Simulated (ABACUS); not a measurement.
**MgI2: 7 runs along one coordinate**

System: MgI2 (P-3m1, 3 atoms in the cell).
Method: Kohn-Sham DFT of a periodic cell, PBE, PseudoDojo NC SR 0.4.1 PBE standard, no spin polarisation (ABACUS 3.10.1).

The 7 runs differ only in the geometry, by an even scaling of the cell at fixed fractional positions. The structure derives from an entry of the Crystallography Open Database.

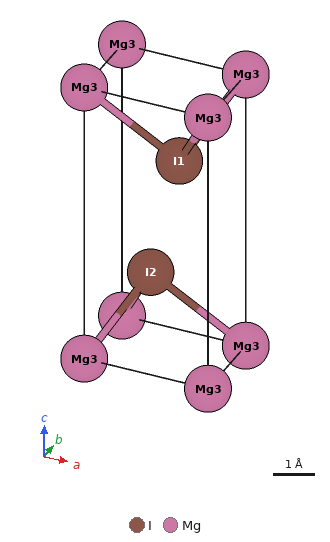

Figure 1. The structure of run 4 (ball-and-stick view of the cell of the calculation, seen slightly off an axis; atoms are numbered from 1 in the order of the input).

**Input of run 4**
```
INPUT_PARAMETERS
suffix              MgI2
calculation         scf
basis_type          pw
pseudo_dir          ./
symmetry            1
dft_functional      pbe
ecutwfc             84
pseudo_rcut         10
nspin               1
nbands              16
ks_solver           dav
smearing_method     fd
smearing_sigma      0.00367493
scf_thr             1e-08
scf_nmax            100
mixing_type         broyden
mixing_beta         0.7
cal_force           1
cal_stress          1
kpar                4
```

**File STRU of run 4**
```
ATOMIC_SPECIES
I 126.9045 I.upf
Mg 24.3050 Mg.upf

LATTICE_CONSTANT
1.8897261246

LATTICE_VECTORS
4.1400000000 0.0000000000 0.0000000000
-2.0700000000 3.5853451717 0.0000000000
0.0000000000 0.0000000000 6.8800000000

ATOMIC_POSITIONS
Direct

I
0.0
2
0.6666666667 0.3333333333 0.7500000000 1 1 1
0.3333333333 0.6666666667 0.2500000000 1 1 1

Mg
0.0
1
0.0000000000 0.0000000000 0.0000000000 1 1 1
```

**File KPT of run 4**
```
K_POINTS
0
Gamma
8 8 4 0 0 0
```

Command:
```bash
OMP_NUM_THREADS=1 mpirun -np 4 abacus > log
```

Run 5 differs from it as follows:
```diff
-4.1400000000 0.0000000000 0.0000000000
--2.0700000000 3.5853451717 0.0000000000
-0.0000000000 0.0000000000 6.8800000000
+4.1674180176 0.0000000000 0.0000000000
+-2.0837090088 3.6090898714 0.0000000000
+0.0000000000 0.0000000000 6.9255642418
```

**Results, with one run withheld**

```csv
run,volume per atom (Å³),"free energy per atom, from the lowest run given (meV)",pressure (GPa),gap on the mesh (eV)
1,31.998,23.31,2.91,3.54
2,32.679,12.66,2.09,3.53
3,33.360,5.31,1.35,3.51
4,34.041,0.94,0.69,3.49
5,34.722,?,?,?
6,35.402,0.00,−0.45,3.43
7,36.083,2.89,−0.93,3.40
```

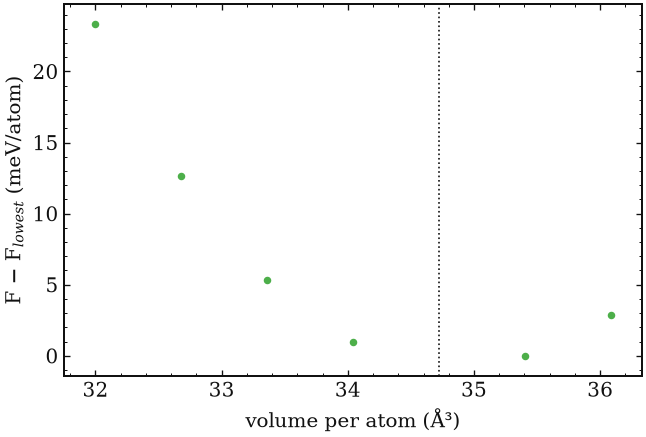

Figure 2. Free energy per atom of the runs given; the dotted line marks run 5.

Estimate the energy of run 5 from the others.

A cubic polynomial in V^(−2/3) (the Birch–Murnaghan form), fitted to the 6 runs given, misses them by at most 0.01 meV per atom. With x = V^(−2/3) − 0.09551 Å⁻², it reads F = 1.7329 + 2830 x + 8.013e+05 x² + 1.5754e+06 x³ (meV per atom). At run 5 it gives −0.74 meV per atom, and the run itself gives −0.74. The slope of the fit gives a pressure −dF/dV of 0.10 GPa there, and the run prints 0.09 GPa. The fit has its minimum at 34.846 Å³ per atom, where V d²F/dV² gives 28.5 GPa. Cell shape and fractional positions are held, so this is the stiffness under even scaling; the relaxed bulk modulus wasn't computed and can be far lower in a crystal of layers, chains or molecules like this one. The gap on the mesh goes, without turning, from 3.54 eV in run 1 to 3.40 eV in run 7; run 5 has 3.46 eV. These are gaps of this functional on this mesh, which can miss the band edges; they aren't the measured gap.

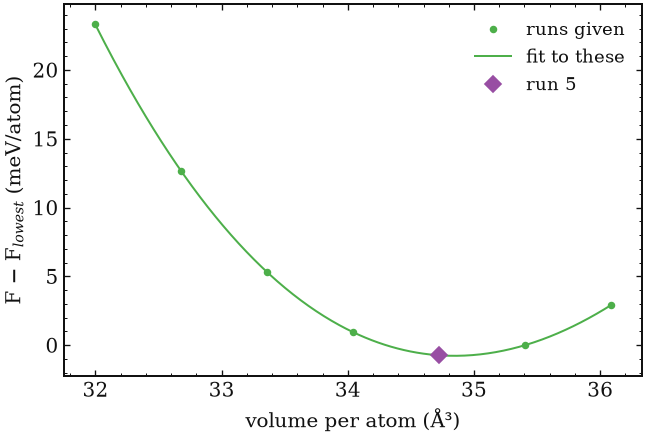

Figure 3. The fit and the withheld run.

**Some lines of the output (run 5)**
```
[...]
                          Volume (Bohr^3) = 702.937
                             Volume (A^3) = 104.164
 E_Fermi        0.4127957121         5.6163737944
 E_Fermi        0.4047914947         5.5074708302
 E_Fermi        0.4039742655         5.4963518567
 E_Fermi        0.4036408891         5.4918160369
 E_Fermi        0.4037084185         5.4927348215
 E_Fermi        0.4037701980         5.4935753747
 E_KS(sigma->0) -170.7733154187      -2323.4901560453
 E_Fermi        0.4037676847         5.4935411808
 final etot is -2323.490156 eV
 EFERMI = 5.4935411808 eV
 TOTAL-PRESSURE: 0.925188 KBAR
 !FINAL_ETOT_IS -2323.4901560453013190 eV
```

Run times: 7 timed runs behind this (PBE equation of state; inputs of 3 atoms) took 17 to 18 s of wall time each (median 17 s), on 4 MPI ranks of Intel Xeon Platinum 8488C (Sapphire Rapids). The hosts were shared with other jobs, which can slow a run.
